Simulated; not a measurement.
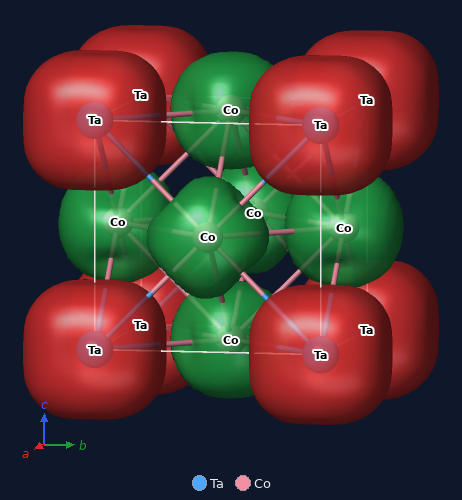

Figure. TaCo3. Isosurfaces of the magnetisation density (up minus down) at +0.015 (green) and −0.015 e/Å³ (red), seen slightly off an axis. Sticks mark near contacts.

Space group Pm-3m; computed pressure about −5 GPa in this cell; spin-polarised.

Theory: DFT, PBE, PAW with the program's default frozen-core files, scalar-relativistic.

In a PAW calculation such maps are meaningful between the atoms, not at the nuclei.

Question: Describe the spin distribution.

Answer: The spin density sits on Co: +0.6 μB (×3) in one cell of 4 atoms, with smaller moments on other sites: Ta (up to −0.16 μB): parallel moments on the main sites in this solution. The cell of the calculation (4 atoms) carries 1.5 μB of net spin moment.

Cost: the run behind this (4 atoms in its input) took 8.2 s (wall time) on 2 threads of Intel Xeon Platinum 8488C (Sapphire Rapids), with a peak memory of 0.47 GiB. The host was shared with other jobs. The program was a development build.
